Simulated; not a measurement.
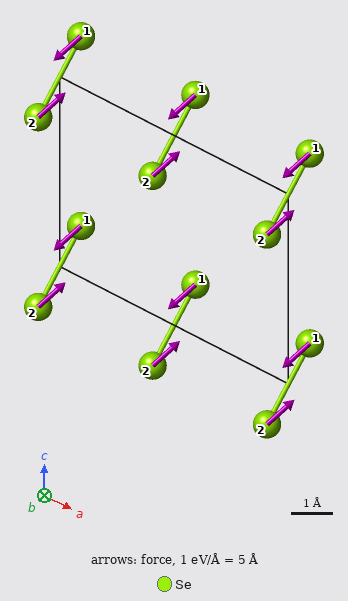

Starting geometry of a crystal of Se (a generated structure, set up in C2/m) with the computed forces as purple arrows. A ball-and-stick model of the conventional cell (2 times the calculation's cell), seen along the b axis. Lengths and directions refer to the drawn axes.

Case: O → Se on all its sites, cell and atoms relaxed.

All numbers below come from DFT PBE+D3(BJ), scalar-relativistic, plane waves, PAW. (plane-wave cutoff 420 eV; k-point mesh 14 × 14 × 10; occupations gaussian; smearing width 0.1 eV; no spin polarisation; cell and atoms relaxed; force threshold 0.01 eV/Å; at most 60 steps)

> What follows when this structure is relaxed?

It isn't relaxed: the largest force vector, on Se atoms, is 0.18 eV/Å. The atoms end up moving mostly along the starting forces (cosine between the two patterns 0.95). After 13 accepted moves (16 points after the start) the energy has fallen by 123 meV per atom. The largest force component goes from 0.17 to 0.0016 eV/Å. The pressure goes from 0.95 to 0.00 GPa. The line search rejected the trial step at point 7 of the run, counted from 0. At 2 points the geometry stayed and the basis and grid were re-selected for the new cell (energy shift of 2.6 meV per atom at most each time). The largest moves relative to the cell, 0.30 Å, are those of Se1 and Se2. Se2 goes along [1 0 3]. Cell: a 6.397 → 5.847 Å (−8.6 %), b 3.805 → 3.377 Å (−11.2 %), c 4.721 → 5.461 Å (+15.7 %), β 117.2° → 110.9°. Volume −1.4 %. Some distances before and after: Se1–Se2 2.889 → 3.516 Å, Se1–Se2 (another image) 2.908 → 3.515 Å, Se1–Se2 (another image) 2.278 → 2.177 Å. The space group (tolerance 0.01 Å) goes from C2/m (No. 12) to R-3m (No. 166).

Cost: the PBE+D3(BJ) cell relaxation behind this (2 atoms in its input) took 4.9 min of wall time on one thread of Intel Xeon 6975P-C (Granite Rapids), with a peak memory of 0.74 GiB. Launch command: `dft run input.yaml --threads 1 --pin off --max-ram 2560MiB --backend cpu --events-out ev --progress --plain --runs-dir out`. The host was shared, so the time is rough. The program was a development build.
